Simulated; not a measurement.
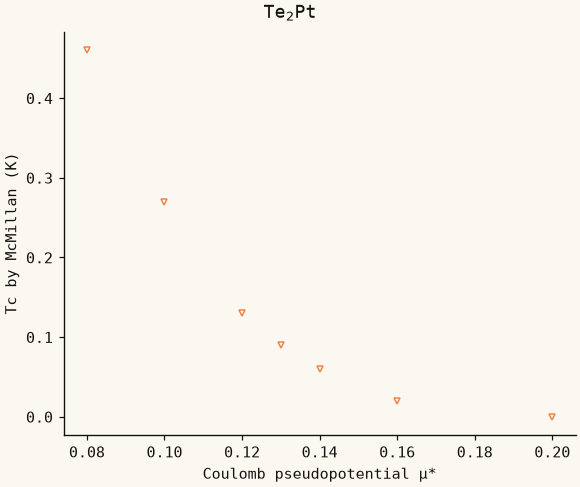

The figure shows the Tc by McMillan against Coulomb pseudopotential μ* for Te₂Pt, space group P-3m1 (No. 164).

The given structure:
```yaml
crystal:
  lattice:
    - [4.08791, 0.00000, 0.00000]
    - [-2.04395, 3.54023, 0.00000]
    - [0.00000, 0.00000, 5.40277]
  atoms:
    - { symbol: Te, position: [0.33333, 0.66667, 0.25232] }
    - { symbol: Te, position: [0.66667, 0.33333, 0.74768] }
    - { symbol: Pt, position: [0.00000, 0.00000, 0.00000] }
```

Method: plane-wave density functional theory, PAW datasets, Methfessel-Paxton smearing 0.2 eV: electron-phonon coupling from a displaced supercell and closed forms of the transition temperature against the Coulomb pseudopotential; spin fluctuations left out. Level: PBE, no spin polarisation.

| setting | value |
| --- | --- |
| PAW set | soft_2 |
| wave cutoff | 420 eV |
| k mesh | 10×10×6 |
| supercell | (2, 2, 2) |
| fine mesh | 20×20×12 |

From this curve and the settings, what does the calculation give for the Tc by Allen–Dynes at the same points?

The Tc by Allen–Dynes falls from 0.47 K at Coulomb pseudopotential μ* 0.08 to 0.00 K at 0.20.

```csv
Coulomb pseudopotential μ*,Tc by Allen–Dynes (K)
0.08,0.47
0.10,0.27
0.12,0.14
0.13,0.09
0.14,0.06
0.16,0.02
0.20,0.00
```

Keep in mind: no spin-orbit coupling, which matters for these elements; not converged in the fine mesh; small supercell, couplings not converged in it.

Time and hardware: the PBE phonon run behind this needed 3.2 min on 8 threads of Intel Xeon Platinum 8488C (Sapphire Rapids), with a peak memory of 6.9 GiB. Launch command: `dft run input.yaml --threads 8 --pin off --max-ram 15360MiB --backend cpu --events-out ev --progress --plain --runs-dir out`. The host was shared, and the program was a development build.
